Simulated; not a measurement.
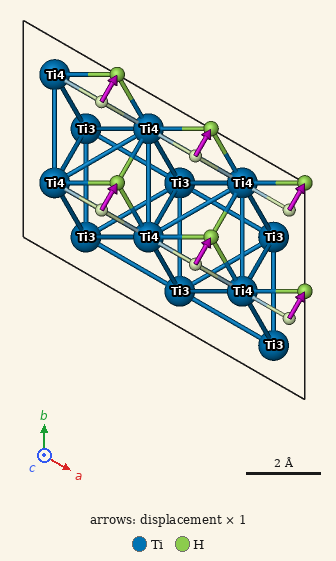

This is a constrained relaxation of a slab of composition Ti4H (cut from the P6_3/mmc phase). The starting structure is drawn faded, the final one solid; purple arrows show the displacements, at their true length.

The picture is a ball-and-stick view of the 3 × 2 repeat of the cell, outlined in the plane, without the vacuum, seen along the c axis.

Case: H put at a bridge Ti-Ti site. The slab is the (0 0 1) face of Ti with H on it. 2 atoms are held fixed.

Computed with DFT r2SCAN, scalar-relativistic, plane waves, PAW.

The input:
```yaml
crystal:
  lattice:
    - [2.9357969433, 0.0, 0.0]
    - [-1.4678984717, 2.5424747333, 0.0]
    - [0.0, 0.0, 25.9542893605]
  atoms:
    - { symbol: Ti, position: [0.6666666667, 0.3333333333, 0.3274988531] }
    - { symbol: Ti, position: [0.3333333333, 0.6666666667, 0.4168134331] }
    - { symbol: Ti, position: [0.6666666667, 0.3333333333, 0.5098111432] }
    - { symbol: Ti, position: [0.3333333333, 0.6666666667, 0.592827389] }
    - { symbol: H, position: [-0.1666666667, -0.3333333333, 0.6406036923] }
basis:
  ecutwfc: 500
kpoints:
  mp_grid: { grid: [12, 12, 1] }
hamiltonian:
  xc: r2scan
scf:
  occupations: { method: gaussian, width: 0.1 }
output:
  forces: true
  eigenvalues: true
  write_density: true
  write_potential: true
  elf: true
  volumetric_format: npy
relax:
  adjacent_minimum: "off"
  f_tol: 0.03
  max_steps: 70
  constraints: [{ sites: [0, 1] }]
efield:
  axis: 3
  dipole_correction: true
  ramp_width: 0.04
```

Launched with:
```bash
dft run input.yaml --threads 1 --pin off --max-ram 2560MiB --backend cpu --events-out ev --progress --plain --runs-dir out
```

### Atoms of which element are displaced furthest, and by how much?

Hydrogen: up to 0.86 Å, against 0.07 Å for titanium.

### What did the optimiser do to the structure, and how much energy did it gain?

After 7 accepted moves (8 points after the start) the energy has fallen by 0.406 eV per cell of the calculation. Largest force component left free by the constraints: 0.76 eV/Å at the start, 0.0019 eV/Å at the end. 1 step only repeated the SCF at the same geometry. The largest move is that of H5, 0.86 Å at 80° to the normal (−c side). By element the largest moves are H 0.86 Å, Ti 0.07 Å. The cell stays as it was. Some distances before and after: Ti4–H5 2.829 → 1.975 Å, Ti4–H5 (another image) 1.922 → 1.975 Å, Ti3–Ti4 2.741 → 2.788 Å, Ti2–Ti3 2.949 → 2.960 Å. Bond angles that change, for instance: Ti4–H5–Ti4 99.6° → 96.0°.

Limits of the set-up: the periodic images lie only 2.9 Å apart, so the values are limited by the cell's size.

A run of the r2SCAN relaxation behind this (5 atoms in its input) took 8.2 min of wall time on one thread of Intel Xeon Platinum 8259CL (Skylake/Cascade Lake), with a peak memory of 1.1 GiB. The host was shared, so the time is rough. The program was a development build.
